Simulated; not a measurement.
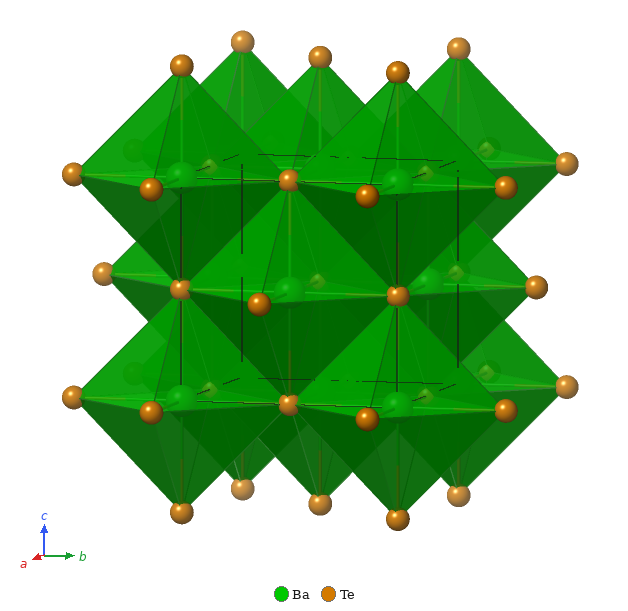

View slightly off an axis, drawn as a polyhedral model. The lines enclose the conventional unit cell; boundary atoms appear with their images. Some neighbours outside the box are added.

BaTe, rock salt (NaCl type), space group Fm-3m (No. 225), a = 7.065 Å, b = 7.065 Å, c = 7.065 Å, α = 90.00°, β = 90.00°, γ = 90.00°. The structure comes from a structure as deposited in the Crystallography Open Database. Earlier steps of the study may have refined or changed the cell and positions. The program was used for an electronic-structure calculation on it.

This one geometry was computed with an electronic-structure code (DFT, plane waves, PAW) at six levels of theory: HSE06, r2SCAN0, PBE with spin-orbit coupling, PBE0, r2SCAN and dielectric-dependent PBE0 (fraction 1/eps_inf of PBE). It was relaxed beforehand with r2SCAN.

How does the band gap change with the level of theory?

PBE with spin-orbit coupling: a gap of 1.39 eV, indirect; r2SCAN: a gap of 2.00 eV, indirect; HSE06: a gap of 2.35 eV, indirect; dielectric-dependent PBE0 (fraction 1/eps_inf of PBE): a gap of 2.56 eV, indirect; PBE0: a gap of 3.00 eV, indirect; r2SCAN0: a gap of 3.22 eV, indirect.

Collect the results in a table.

| level | cutoff (eV) | k-mesh of the run's cell | gap (eV) | pressure (GPa) |
| --- | --- | --- | --- | --- |
| HSE06 | 420 | 4×4×4 | 2.35 | -0.2 |
| r2SCAN0 | 500 | 4×4×4 | 3.22 | -0.2 |
| PBE with spin-orbit coupling | 420 | 6×6×6 | 1.39 | 0.0 |
| PBE0 | 420 | 4×4×4 | 3.00 | -0.2 |
| r2SCAN | 500 | 6×6×6 | 2.00 | 0.0 |
| dielectric-dependent PBE0 (fraction 1/eps_inf of PBE) | 420 | 4×4×4 | 2.56 | -0.2 |

Gaps are taken on the k-mesh, the band path or extra points of each run.

Time and hardware: 6 timed runs behind this (inputs of 2 atoms) took 6 s to 2 min of wall time each (median 85 s), on 2 threads (processor not recorded). For example: r2SCAN single point, 6 s; PBE0 single point, 84 s; HSE06 single point, 86 s; r2SCAN0 single point, 2 min. Launch command: `dft run input.yaml --threads 2 --pin off --max-ram 2211MiB --backend cpu --events-out ev --progress --plain --runs-dir out`. The times give a sense of scale, and aren't a controlled comparison. The program was a development build.
